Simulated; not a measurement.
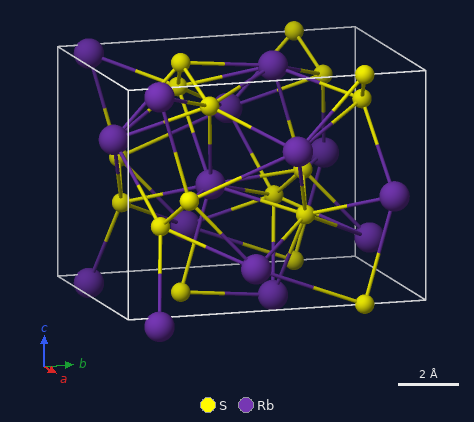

Ball-and-stick representation of a periodic structure, projected slightly off an axis. The conventional unit cell is outlined; an atom on or near a face, edge or corner is repeated at each equivalent position. Cell: a = 7.64 Å, b = 10.54 Å, c = 7.90 Å, α = 90.00°, β = 90.00°, γ = 90.00°.

Note that this is a structure as deposited in the Crystallography Open Database, scaled to 105.0 % of the listed volume, and that it hasn't been relaxed. The program was used for an electronic-structure calculation on it.

### Characterise what is shown.

Composition: Rb₂S₃. The structure has Cmc2_1 (No. 36) symmetry and a base-centred orthorhombic lattice. The cell comprises 4 formula units: 8 Rb, 12 S. S takes two kinds of site: 8b with six Rb and one S (about 3.4 to 3.6 Å to Rb, 2.1 Å to S); 4a with four Rb and two S (about 3.3 to 4.1 Å to Rb, 2.1 Å to S). With all bonds counted the structure is a three-dimensional framework. Leaving out the bonds to Rb, what remains is separate S3 groups.

Setup: DFT, PAW plane waves, r2SCAN; wavefunction cutoff 500 eV, k-points about 0.25 Å⁻¹ apart, Gaussian smearing of 0.028 eV, no spin polarisation.

### Metal or not?

A semiconductor at this level, with a gap of 1.50 eV on the k-mesh.

### What does a Bader analysis give?

Rb +0.82 e; S -0.72 to -0.21 e.

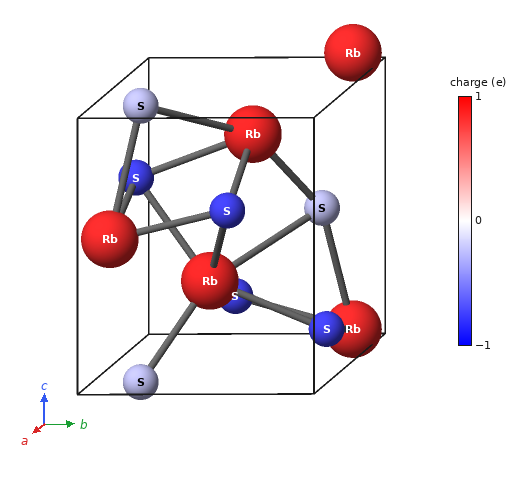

The atoms coloured by those charges. The run's cell of 10 atoms is drawn, so axes and origin can differ from the first picture.

### Is this an equilibrium geometry for the method given?

No. The largest force is 0.70 eV/Å, on S. The pressure is -1.4 GPa, so the cell would contract. The stress isn't hydrostatic: its largest component is 2.0 GPa in size.

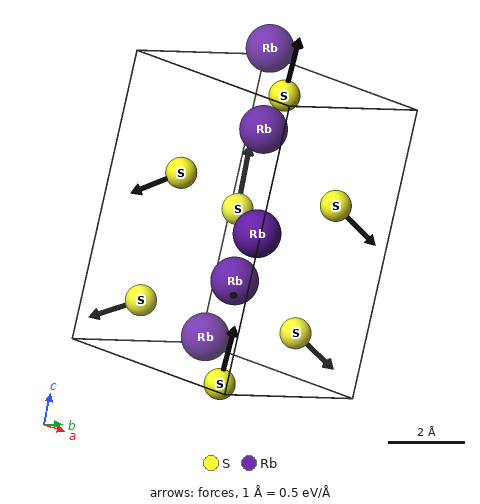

The forces as arrows. The run's cell of 10 atoms is drawn, so axes and origin can differ from the first picture.

Timing: the run behind this (10 atoms in its input) took 3.8 min (wall time) on one thread (processor not recorded). The program was a development build.
